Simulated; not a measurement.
# SiO₂: geometry relaxation (part 3 of 3)

SiO₂ (R-3, 18 atoms in the cell); DFT r2SCAN, scalar-relativistic, plane waves, PAW, no spin polarisation; cutoff 500 eV, 6×6×6 k-mesh, Gaussian smearing of 0.02 eV. The structure derives from a Materials Project entry.

Geometry of the input (Å; fractional positions):
```
6.2459  3.6061  2.3709
-6.2459  3.6061  2.3709
0.0000  -7.2121  2.3709
Si 0.2144  0.7297  0.9430
Si 0.7297  0.9430  0.2144
Si 0.7856  0.2703  0.0570
Si 0.2703  0.0570  0.7856
Si 0.9430  0.2144  0.7297
Si 0.0570  0.7856  0.2703
O  0.5369  0.2227  0.9700
O  0.8342  0.1566  0.1961
O  0.0300  0.4631  0.7773
O  0.4631  0.7773  0.0300
O  0.8039  0.1658  0.8434
O  0.8434  0.8039  0.1658
O  0.1566  0.1961  0.8342
O  0.1658  0.8434  0.8039
O  0.1961  0.8342  0.1566
O  0.7773  0.0300  0.4631
O  0.2227  0.9700  0.5369
O  0.9700  0.5369  0.2227
```

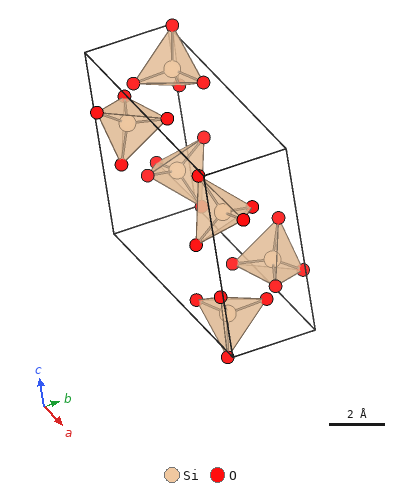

Figure 1. The geometry at step 4 of the log (polyhedral view of the cell of the calculation, seen slightly off an axis; polyhedra are completed across the faces of the cell).

What the program printed, continued:
```
  k-point 1: bands = ["-21.2212", "-20.4469", "-20.3429", "-20.3196", "-19.8685", "-19.7815", "-19.2339", "-19.2236", "-19.2158", "-19.2073", "-19.2041", "-19.1970", "-9.5047", "-9.3303", "-8.4646", "-8.2364", "-8.1940", "-6.5577", "-6.5139", "-6.3804", "-6.3351", "-6.1790", "-6.1369", "-5.5130", "-4.3240", "-4.2896", "-3.9206", "-3.5432", "-3.4621", "-3.4292", "-3.0634", "-3.0579", "-3.0078", "-2.7694", "-2.7139", "-2.6873", "-2.4588", "-2.4280", "-2.4135", "-2.0484", "-2.0054", "-1.9259", "-1.6378", "-1.5719", "-1.3369", "-1.2711", "-1.2577", "-1.0054", "5.7338", "8.6451", "8.8589", "8.9205", "9.0034", "9.0758", "9.1452", "9.5425", "9.6224", "9.6898", "9.8080", "10.0917", "10.2040", "10.2989", "10.5506", "10.7075", "10.9599", "11.0685"]
  k-point 2: bands = ["-21.1166", "-20.6739", "-20.3591", "-20.3284", "-19.8297", "-19.6351", "-19.2548", "-19.2353", "-19.2165", "-19.2067", "-19.1988", "-19.1957", "-9.7478", "-9.3556", "-8.4750", "-8.2579", "-7.7291", "-6.7233", "-6.4610", "-6.3917", "-6.3035", "-6.1601", "-6.0272", "-5.6555", "-4.3415", "-4.2269", "-3.9335", "-3.6138", "-3.5145", "-3.4079", "-3.1368", "-3.0005", "-2.9429", "-2.7818", "-2.6690", "-2.6273", "-2.5463", "-2.4660", "-2.4147", "-2.2212", "-2.0663", "-1.8479", "-1.6818", "-1.5352", "-1.2734", "-1.2569", "-1.2246", "-1.0137", "6.2546", "7.8777", "8.6990", "8.7606", "8.9692", "9.0208", "9.0941", "9.5151", "9.6277", "9.6942", "10.0436", "10.0766", "10.3277", "10.3827", "10.5584", "10.9567", "11.0686", "11.1071"]
  k-point 39: bands = ["-20.8450", "-20.8450", "-20.3411", "-20.3411", "-20.3264", "-19.3060", "-19.2177", "-19.2096", "-19.2096", "-19.1918", "-19.1880", "-19.1880", "-10.4822", "-8.5640", "-8.5640", "-8.5213", "-6.9399", "-6.9399", "-6.3776", "-6.3776", "-6.2815", "-6.0663", "-6.0663", "-5.9583", "-4.4580", "-3.9406", "-3.9406", "-3.6404", "-3.4627", "-3.4627", "-3.3019", "-2.8923", "-2.8923", "-2.8154", "-2.6025", "-2.6025", "-2.6024", "-2.6024", "-2.3319", "-2.2608", "-2.1143", "-2.1143", "-2.0646", "-1.4179", "-1.4179", "-1.1306", "-1.1306", "-0.8960", "7.7657", "7.7979", "7.7979", "8.2382", "8.2824", "8.2824", "9.5974", "9.5974", "9.7384", "9.8895", "10.3091", "10.3091", "10.9436", "10.9982", "10.9982", "10.9983", "11.3137", "11.3137"]
--- Relaxed structure (6 steps of the walk, 6 accepted, 1 SCFs on fresh bases) ---
  F+E_penalty+E_count = -10680.29591881 eV   max|allowed force component| = 6.335e-5 eV/Å   (the final SCF, on the basis selected at the relaxed cell)
  cell:  # Å, volume = 322.0458 Å³
    - [6.2565586422874055, 3.6122258163420087, 2.3749580761917035]
    - [-6.2565586422874055, 3.6122258163420087, 2.3749580761917035]
    - [1.3824649984306273e-20, -7.224451632633932, 2.3749580762678835]
  atoms:
    - { symbol: Si, position: [0.2153793025698051, 0.7315204936152078, 0.9458132136379058] }
    - { symbol: Si, position: [0.7315204936152078, 0.9458132136379058, 0.21537930256980536] }
    - { symbol: Si, position: [0.7846206974301946, 0.2684795063847922, 0.054186786362094064] }
    - { symbol: Si, position: [0.26847950638479223, 0.054186786362094064, 0.7846206974301945] }
    - { symbol: Si, position: [0.945813213637906, 0.21537930256980514, 0.7315204936152077] }
    - { symbol: Si, position: [0.054186786362094064, 0.7846206974301947, 0.2684795063847921] }
    - { symbol: O, position: [0.5352083394237221, 0.21785438943634494, 0.9663790489440974] }
    - { symbol: O, position: [0.836097305708786, 0.15817789994938514, 0.1960610429820523] }
    - { symbol: O, position: [0.03362095105590268, 0.4647916605762782, 0.7821456105636553] }
    - { symbol: O, position: [0.4647916605762781, 0.7821456105636554, 0.03362095105590268] }
    - { symbol: O, position: [0.8039389570179478, 0.1639026942912143, 0.8418221000506148] }
    - { symbol: O, position: [0.841822100050615, 0.8039389570179478, 0.1639026942912139] }
    - { symbol: O, position: [0.15817789994938514, 0.19606104298205235, 0.8360973057087859] }
    - { symbol: O, position: [0.1639026942912144, 0.8418221000506153, 0.8039389570179479] }
    - { symbol: O, position: [0.1960610429820524, 0.8360973057087859, 0.1581778999493852] }
    - { symbol: O, position: [0.7821456105636553, 0.03362095105590268, 0.4647916605762781] }
    - { symbol: O, position: [0.21785438943634472, 0.9663790489440973, 0.5352083394237219] }
    - { symbol: O, position: [0.9663790489440975, 0.535208339423722, 0.21785438943634478] }
```

Trajectory as extended XYZ (Å, eV, eV/Å), 7 frames, from step=1 to step=7:
```
18
Lattice="6.2459 3.6061 2.3709 -6.2459 3.6061 2.3709 0.0000 -7.2121 2.3709" Properties=species:S:1:pos:R:3:forces:R:3 step=1 energy=-10680.29467 pressure_GPa=0.07
Si   -3.2189   -3.3964    4.4741   -0.0013  -0.0278   0.0074
Si   -1.3319    4.4859    4.4741   -0.0234   0.0150   0.0074
Si    3.2189    3.3964    2.6385    0.0013   0.0278  -0.0074
Si    1.3319   -4.4859    2.6385    0.0234  -0.0150  -0.0074
Si    4.5509   -1.0895    4.4741    0.0247   0.0127   0.0074
Si   -4.5509    1.0895    2.6385   -0.0247  -0.0127  -0.0074
O     1.9626   -4.2566    4.1008   -0.0141  -0.0073  -0.0069
O     4.2325    2.1585    2.8139    0.0121  -0.0079   0.0131
O    -2.7050   -3.8280    3.0118   -0.0134   0.0086   0.0069
O    -1.9626    4.2566    3.0118    0.0141   0.0073   0.0069
O     3.9855   -2.5862    4.2986   -0.0008  -0.0144  -0.0131
O     0.2469    4.7446    4.2986    0.0129   0.0065  -0.0131
O    -0.2469   -4.7446    2.8139   -0.0129  -0.0065   0.0131
O    -4.2325   -2.1585    4.2986   -0.0121   0.0079  -0.0131
O    -3.9855    2.5862    2.8139    0.0008   0.0144   0.0131
O     4.6677   -0.4286    3.0118   -0.0008  -0.0159   0.0069
O    -4.6677    0.4286    4.1008    0.0008   0.0159  -0.0069
O     2.7050    3.8280    4.1008    0.0134  -0.0086  -0.0069
18
Lattice="6.2470 3.6067 2.3713 -6.2470 3.6067 2.3713 0.0000 -7.2134 2.3713" Properties=species:S:1:pos:R:3:forces:R:3 step=2 energy=-10680.29482 pressure_GPa=0.04
Si   -3.2196   -3.3980    4.4761    0.0016  -0.0215   0.0066
Si   -1.3329    4.4873    4.4761   -0.0195   0.0093   0.0066
Si    3.2196    3.3980    2.6379   -0.0016   0.0215  -0.0066
Si    1.3329   -4.4873    2.6379    0.0195  -0.0093  -0.0066
Si    4.5525   -1.0893    4.4761    0.0178   0.0122   0.0066
Si   -4.5525    1.0893    2.6379   -0.0178  -0.0122  -0.0066
O     1.9637   -4.2571    4.1001   -0.0040  -0.0031  -0.0047
O     4.2330    2.1598    2.8147    0.0120  -0.0093   0.0097
O    -2.7049   -3.8291    3.0138   -0.0047   0.0019   0.0047
O    -1.9637    4.2571    3.0138    0.0040   0.0031   0.0047
O     3.9869   -2.5859    4.2992   -0.0021  -0.0150  -0.0097
O     0.2460    4.7457    4.2992    0.0141   0.0057  -0.0097
O    -0.2460   -4.7457    2.8147   -0.0141  -0.0057   0.0097
O    -4.2330   -2.1598    4.2992   -0.0120   0.0093  -0.0097
O    -3.9869    2.5859    2.8147    0.0021   0.0150   0.0097
O     4.6686   -0.4279    3.0138    0.0007  -0.0051   0.0047
O    -4.6686    0.4279    4.1001   -0.0007   0.0051  -0.0047
O     2.7049    3.8291    4.1001    0.0047  -0.0019  -0.0047
18
Lattice="6.2504 3.6087 2.3732 -6.2504 3.6087 2.3732 0.0000 -7.2174 2.3732" Properties=species:S:1:pos:R:3:forces:R:3 step=3 energy=-10680.29509 pressure_GPa=-0.02
Si   -3.2220   -3.4040    4.4843    0.0050   0.0111  -0.0114
Si   -1.3369    4.4924    4.4843    0.0071  -0.0099  -0.0114
Si    3.2220    3.4040    2.6352   -0.0050  -0.0111   0.0114
Si    1.3369   -4.4924    2.6352   -0.0071   0.0099   0.0114
Si    4.5590   -1.0883    4.4843   -0.0121  -0.0012  -0.0114
Si   -4.5590    1.0883    2.6352    0.0121   0.0012   0.0114
O     1.9688   -4.2577    4.0965    0.0145   0.0034  -0.0077
O     4.2348    2.1650    2.8184    0.0004   0.0028   0.0031
O    -2.7029   -3.8339    3.0230    0.0102  -0.0109   0.0077
O    -1.9688    4.2577    3.0230   -0.0145  -0.0034   0.0077
O     3.9924   -2.5849    4.3011    0.0026   0.0011  -0.0031
O     0.2424    4.7499    4.3011   -0.0022   0.0017  -0.0031
O    -0.2424   -4.7499    2.8184    0.0022  -0.0017   0.0031
O    -4.2348   -2.1650    4.3011   -0.0004  -0.0028  -0.0031
O    -3.9924    2.5849    2.8184   -0.0026  -0.0011   0.0031
O     4.6717   -0.4238    3.0230    0.0043   0.0143   0.0077
O    -4.6717    0.4238    4.0965   -0.0043  -0.0143  -0.0077
O     2.7029    3.8339    4.0965   -0.0102   0.0109  -0.0077
18
Lattice="6.2554 3.6116 2.3754 -6.2554 3.6116 2.3754 0.0000 -7.2231 2.3754" Properties=species:S:1:pos:R:3:forces:R:3 step=4 energy=-10680.29543 pressure_GPa=0.01
Si   -3.2278   -3.4112    4.4949   -0.0131  -0.0029   0.0068
Si   -1.3403    4.5010    4.4949    0.0040   0.0127   0.0068
Si    3.2278    3.4112    2.6312    0.0131   0.0029  -0.0068
Si    1.3403   -4.5010    2.6312   -0.0040  -0.0127  -0.0068
Si    4.5681   -1.0898    4.4949    0.0090  -0.0099   0.0068
Si   -4.5681    1.0898    2.6312   -0.0090   0.0099  -0.0068
O     1.9835   -4.2602    4.0858   -0.0012   0.0011   0.0032
O     4.2406    2.1740    2.8262   -0.0041  -0.0044   0.0007
O    -2.6977   -3.8479    3.0403    0.0004   0.0016  -0.0032
O    -1.9835    4.2602    3.0403    0.0012  -0.0011  -0.0032
O     4.0030   -2.5855    4.2999   -0.0059   0.0013  -0.0007
O     0.2376    4.7594    4.2999    0.0018  -0.0058  -0.0007
O    -0.2376   -4.7594    2.8262   -0.0018   0.0058   0.0007
O    -4.2406   -2.1740    4.2999    0.0041   0.0044  -0.0007
O    -4.0030    2.5855    2.8262    0.0059  -0.0013   0.0007
O     4.6812   -0.4123    3.0403   -0.0016  -0.0005  -0.0032
O    -4.6812    0.4123    4.0858    0.0016   0.0005   0.0032
O     2.6977    3.8479    4.0858   -0.0004  -0.0016   0.0032
18
Lattice="6.2566 3.6122 2.3749 -6.2566 3.6122 2.3749 0.0000 -7.2245 2.3749" Properties=species:S:1:pos:R:3:forces:R:3 step=5 energy=-10680.29545 pressure_GPa=-0.00
Si   -3.2293   -3.4125    4.4948    0.0053  -0.0001  -0.0013
Si   -1.3406    4.5029    4.4948   -0.0027  -0.0045  -0.0013
Si    3.2293    3.4125    2.6298   -0.0053   0.0001   0.0013
Si    1.3406   -4.5029    2.6298    0.0027   0.0045   0.0013
Si    4.5699   -1.0905    4.4948   -0.0026   0.0046  -0.0013
Si   -4.5699    1.0905    2.6298    0.0026  -0.0046   0.0013
O     1.9853   -4.2614    4.0837    0.0009  -0.0002  -0.0007
O     4.2414    2.1750    2.8268    0.0008   0.0007   0.0009
O    -2.6978   -3.8500    3.0409    0.0002  -0.0009   0.0007
O    -1.9853    4.2614    3.0409   -0.0009   0.0002   0.0007
O     4.0043   -2.5857    4.2978    0.0010  -0.0004  -0.0009
O     0.2371    4.7607    4.2978   -0.0002   0.0010  -0.0009
O    -0.2371   -4.7607    2.8268    0.0002  -0.0010   0.0009
O    -4.2414   -2.1750    4.2978   -0.0008  -0.0007  -0.0009
O    -4.0043    2.5857    2.8268   -0.0010   0.0004   0.0009
O     4.6831   -0.4113    3.0409    0.0006   0.0006   0.0007
O    -4.6831    0.4113    4.0837   -0.0006  -0.0006  -0.0007
O     2.6978    3.8500    4.0837   -0.0002   0.0009  -0.0007
18
Lattice="6.2566 3.6122 2.3750 -6.2566 3.6122 2.3750 0.0000 -7.2245 2.3750" Properties=species:S:1:pos:R:3:forces:R:3 step=6 energy=-10680.29545 pressure_GPa=0.00
Si   -3.2293   -3.4126    4.4951    0.0000   0.0000   0.0000
Si   -1.3407    4.5029    4.4951    0.0000   0.0000   0.0000
Si    3.2293    3.4126    2.6298    0.0000   0.0000   0.0000
Si    1.3407   -4.5029    2.6298    0.0000   0.0000   0.0000
Si    4.5700   -1.0903    4.4951    0.0000   0.0000   0.0000
Si   -4.5700    1.0903    2.6298    0.0000   0.0000   0.0000
O     1.9855   -4.2613    4.0836    0.0000  -0.0001  -0.0001
O     4.2414    2.1751    2.8270    0.0000   0.0000   0.0000
O    -2.6976   -3.8502    3.0413   -0.0001   0.0000   0.0001
O    -1.9855    4.2613    3.0413    0.0000   0.0001   0.0001
O     4.0044   -2.5856    4.2979    0.0000   0.0000   0.0000
O     0.2370    4.7608    4.2979    0.0000   0.0000   0.0000
O    -0.2370   -4.7608    2.8270    0.0000   0.0000   0.0000
O    -4.2414   -2.1751    4.2979    0.0000   0.0000   0.0000
O    -4.0044    2.5856    2.8270    0.0000   0.0000   0.0000
O     4.6832   -0.4111    3.0413    0.0001   0.0000   0.0001
O    -4.6832    0.4111    4.0836   -0.0001   0.0000  -0.0001
O     2.6976    3.8502    4.0836    0.0001   0.0000  -0.0001
18
Lattice="6.2566 3.6122 2.3750 -6.2566 3.6122 2.3750 0.0000 -7.2245 2.3750" Properties=species:S:1:pos:R:3:forces:R:3 step=7 energy=-10680.29592 pressure_GPa=-0.00
Si   -3.2293   -3.4126    4.4951    0.0000   0.0000   0.0000
Si   -1.3407    4.5029    4.4951    0.0000   0.0000   0.0000
Si    3.2293    3.4126    2.6298    0.0000   0.0000   0.0000
Si    1.3407   -4.5029    2.6298    0.0000   0.0000   0.0000
Si    4.5700   -1.0903    4.4951    0.0000   0.0000   0.0000
Si   -4.5700    1.0903    2.6298    0.0000   0.0000   0.0000
O     1.9855   -4.2613    4.0836    0.0000  -0.0001  -0.0001
O     4.2414    2.1751    2.8270    0.0000   0.0000   0.0000
O    -2.6976   -3.8502    3.0413    0.0000   0.0000   0.0001
O    -1.9855    4.2613    3.0413    0.0000   0.0001   0.0001
O     4.0044   -2.5856    4.2979    0.0000   0.0000   0.0000
O     0.2370    4.7608    4.2979    0.0000   0.0000   0.0000
O    -0.2370   -4.7608    2.8270    0.0000   0.0000   0.0000
O    -4.2414   -2.1751    4.2979    0.0000   0.0000   0.0000
O    -4.0044    2.5856    2.8270    0.0000   0.0000   0.0000
O     4.6832   -0.4111    3.0413    0.0001   0.0000   0.0001
O    -4.6832    0.4111    4.0836   -0.0001   0.0000  -0.0001
O     2.6976    3.8502    4.0836    0.0000   0.0000  -0.0001
```

Results in brief:

- outcome: converged
- space group (tolerance 0.01 Å): R-3 (148)
- electrons treated: 96
- free energy: −10680.2959 eV
- Fermi energy: 2.324 eV
- gap on the k-point mesh: 6.44 eV
- pressure: 0.00 GPa
- final volume: 322.05 Å³
- largest force (length of the vector) at the end: under 0.001 eV/Å
- final cell: a = 7.605 Å, b = 7.605 Å, c = 7.605 Å, α = 110.71°, β = 110.71°, γ = 110.71°
- hardware: 4 threads of Intel Xeon (Granite Rapids), 64 GiB of memory available, shared host
- wall time: 1.8 min (CPU time 6.8 min)
- peak memory: 2.2 GiB

The program warns: the exchange-correlation potential is rough where the density is thin.
